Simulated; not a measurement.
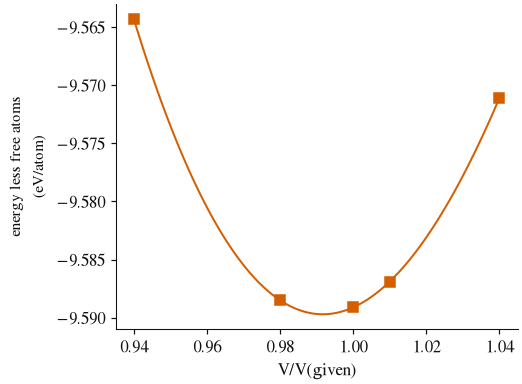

The picture above shows the energy less free atoms against V/V(given).

Method: periodic Kohn-Sham DFT of a crystal at fixed atoms, scaled to the stated factor times the given cell; pressure positive in compression, energy less spherical unpolarised free atoms. Level: PBEsol.

**For which of these solids was it computed?**
A. Sc, Fm-3m (No. 225), 23.4 Å³/atom
B. TiRh, P4/mmm (No. 123), 15.0 Å³/atom
C. ZrO₂, P4_2/nmc (No. 137), 11.2 Å³/atom

C, ZrO₂: energy less free atoms from −9.5891 eV/atom to −9.5643 eV/atom, V0 11.07 Å³/atom, B0 247 GPa. The others give: Sc, energy less free atoms from −4.8737 eV/atom to −4.8644 eV/atom; TiRh, energy less free atoms from −8.4314 eV/atom to −8.3560 eV/atom, V0 14.45 Å³/atom, B0 210 GPa.

For TiRh, limits of the calculation: the atomic fractions, and in a volume scan the shape, are frozen while scaling, which makes layered, chain and framework solids too stiff.

For ZrO₂, limits of the calculation: the atomic fractions, and in a volume scan the shape, are frozen while scaling, which makes layered, chain and framework solids too stiff.

Time and hardware: 18 timed runs behind this took 2.7 to 50 s of wall time each (median 17 s), on 1 to 2 threads of Intel Xeon 6975P-C (Granite Rapids) or Intel Xeon Platinum 8488C (Sapphire Rapids). The hosts were shared with other jobs. The program was a development build.
